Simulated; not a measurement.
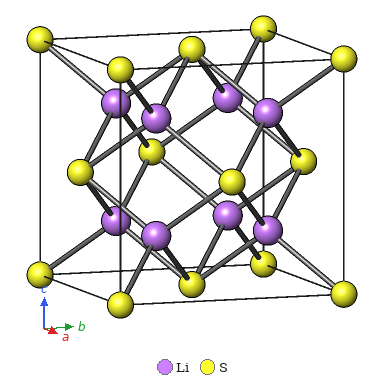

System: Li₂S, space group Fm-3m (No. 225). The picture shows the conventional cell.

Input of the run:
```
crystal:
  lattice:
    - [0.0, 2.8717490992, 2.8717490992]
    - [2.8717490992, 0.0, 2.8717490992]
    - [2.8717490992, 2.8717490992, 0.0]
  atoms:
    - { symbol: Li, position: [0.25, 0.25, 0.25] }
    - { symbol: Li, position: [0.75, 0.75, 0.75] }
    - { symbol: S, position: [0.0, 0.0, 0.0] }
basis:
  ecutwfc: 420
kpoints:
  mp_grid: { grid: [8, 8, 8] }
hamiltonian:
  xc: pbe
scf:
  occupations: { method: fixed }
output:
  eigenvalues: true
phonons:
  method: dfpt
  dielectric: true
  rigid_motions: translations
  eigenvectors: true
```

Command:
```bash
dft run input.yaml --threads 1 --pin off --max-ram 1228MiB --backend cpu --events-out ev --progress --plain --runs-dir out
```

Method: optical phonons of an insulator on the approach to the zone centre along x, y and z with the field of polar modes, imaginary frequencies are negative, field response on a mesh refined by the program; plane waves with PAW datasets. Level: PBE, no spin polarisation.

```csv
setting,value
wave cutoff,420 eV
k mesh,8×8×8
occupations,fixed
volume relative to the relaxed cell,1.02
```

Predict the polar optical modes, transverse and longitudinal, approaching the zone centre along x.

The transverse (TO, twofold) lines lie at 306.8 and the longitudinal (LO) ones at 442.9 cm⁻¹, the same along x, y and z by the cubic symmetry.

```json
{"at": "x", "frequency (cm⁻¹)": "306.8", "degeneracy": "2", "dipole strength ((D/Å)²/amu)": "17.5"}
{"at": "x", "frequency (cm⁻¹)": "362.9", "degeneracy": "3", "dipole strength ((D/Å)²/amu)": "0"}
{"at": "x", "frequency (cm⁻¹)": "442.9", "degeneracy": "1", "dipole strength ((D/Å)²/amu)": "8.74"}
```

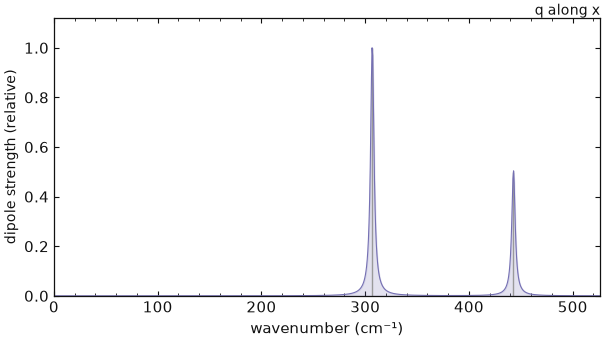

Lines are broadened by Lorentzians of 4 cm⁻¹ full width; the spectrum is scaled to its strongest line.

Run time: the PBE phonon run behind this took 62 s of wall time on one thread (processor not recorded). The program was a development build.
